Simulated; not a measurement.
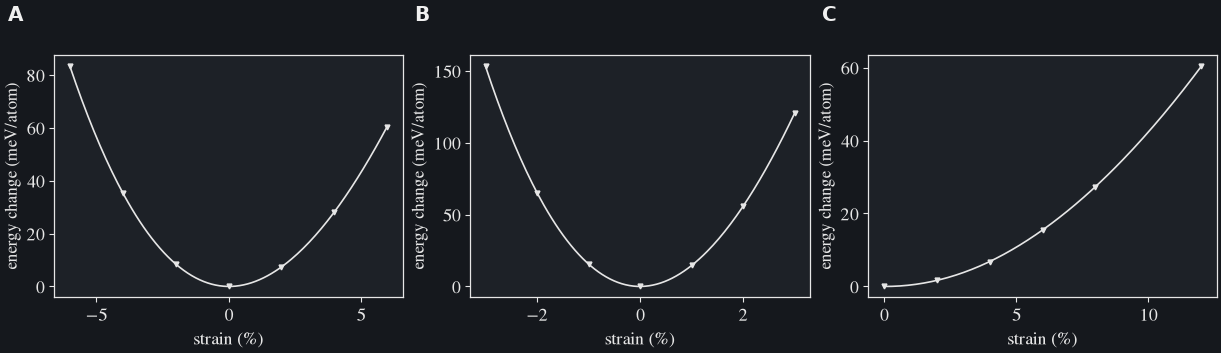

Each panel shows the energy change against strain for one of these solids: Ge, Fd-3m (No. 227), 22.8 Å³/atom, strain kind biaxial ab; Ir, Fm-3m (No. 225), 14.2 Å³/atom, strain kind isotropic; TiAl₃, Pm-3m (No. 221), 15.5 Å³/atom, strain kind shear ca.

How it was computed, with an electronic-structure code: energy, stress and cell of a relaxed crystal along a series of strains, atoms and what the cell freedom names relaxed within the symmetry; stress is positive in compression; plane waves with PAW datasets, Γ-centred k mesh; energies extrapolated to zero smearing. Level: r2SCAN, no spin polarisation.

Q: Which panel belongs to which solid?

A: A is Ge (energy change from 0.00 meV/atom to 83.23 meV/atom); B is Ir (energy change from 0 meV/atom to 153 meV/atom); C is TiAl₃ (energy change from 0.00 meV/atom to 60.31 meV/atom).

For Ge, limits of the calculation: a crossing between the sampled k points may be missed; the gap is small or closes, and spin-orbit coupling could change it; narrow smearing for a metal.

Wall times: r2SCAN single point (14 runs, 2 to 4 atoms), 4.8 s to 2.5 min each; r2SCAN cell relaxation (6 runs, 4 atoms), 95 s to 2 min each. They ran on one thread of various AMD EPYC and Intel Xeon processors. The times give a sense of scale, and aren't a controlled comparison. The hosts were shared with other jobs. The program was a development build.
